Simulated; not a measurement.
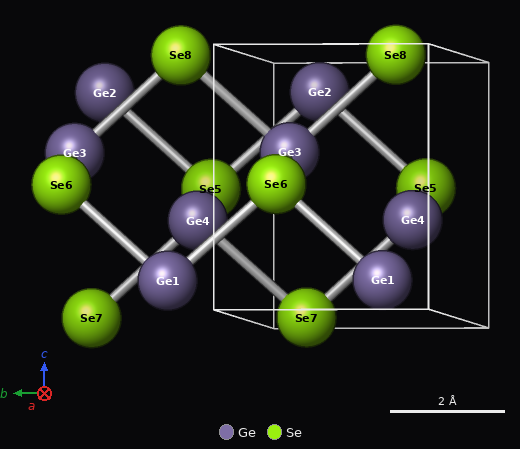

The starting point is a crystal of GeSe (built on the database structure type) at its r2SCAN-relaxed geometry. Style: ball-and-stick. Shown: the cell of the calculation, repeated 1 × 2 × 1 with one cell outlined, from a free direction.

Computed with an electronic-structure code, DFT, PBE, plane waves, PAW. Settings: plane-wave cutoff 420 eV; k-point mesh 2 × 6 × 6; occupations fermi dirac; smearing width 0.02 eV; no spin polarisation.

Change: The cell is strained by −1.0 % along c and none across it (volume −1.0 %). The atoms were relaxed with r2SCAN under that strain, and this is a single point on that geometry.

> Predict the response.

The energy changes by less than 1 meV per atom. The pressure goes from 1.4 to 1.6 GPa. The principal stresses (compression positive) are 2.0 GPa along b and 1.5 GPa across it. The largest forces, 0.28 eV/Å, act on Ge1, Ge2, Ge3 and Ge4; on Ge3 it points along [1 0 −2]. The space group stays Pnma (No. 62).

Limits of the set-up: without a dispersion correction the spacing of layers or molecules that only dispersion holds together is unreliable.

Cost: of two timed runs behind this (PBE single point; inputs of 8 atoms), the shorter needed 11 s of wall time and the longer 12 s, on 2 threads of AMD EPYC 7R13 (Zen 3). The hosts were shared, so the times are rough. The program was a development build.
